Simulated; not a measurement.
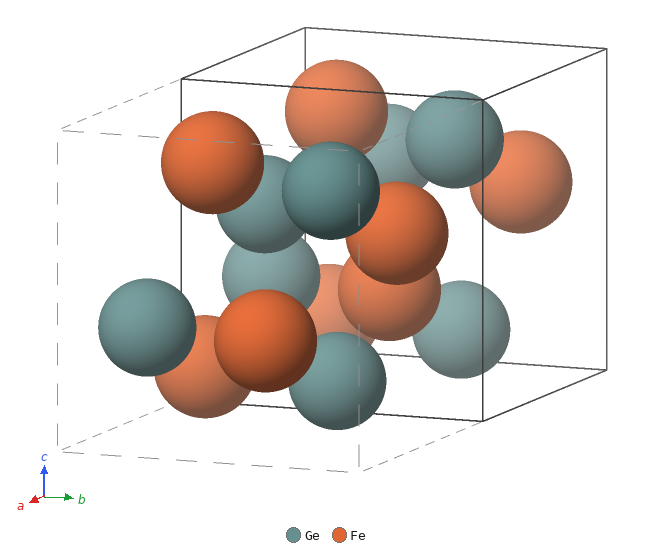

View slightly off an axis, drawn as a spheres-only model. The structure is repeated 2×1×1 times; solid lines mark one conventional unit cell.

Notes on the structure:

Formula: FeGe. The atoms follow space group P2_13 (No. 198); the Bravais lattice is primitive cubic. There are 8 atoms in the cell: 4 Fe, 4 Ge. Every Ge atom has seven Fe as neighbours. About every Fe there are seven Ge. Some metal-metal contacts may not be counted.

Shown is a structure as deposited in the Crystallography Open Database, scaled to 101.7 % of the listed volume, as it stood before any relaxation. The program was used for an electronic-structure calculation on it.

At this level of theory the cell isn't at rest (stretched, at -8 GPa), so its distances can differ from those at equilibrium, the more so the softer the solid.

Cost: the run behind this (8 atoms in its input) took 1.8 min (wall time) on one thread (processor not recorded). The program was a development build.
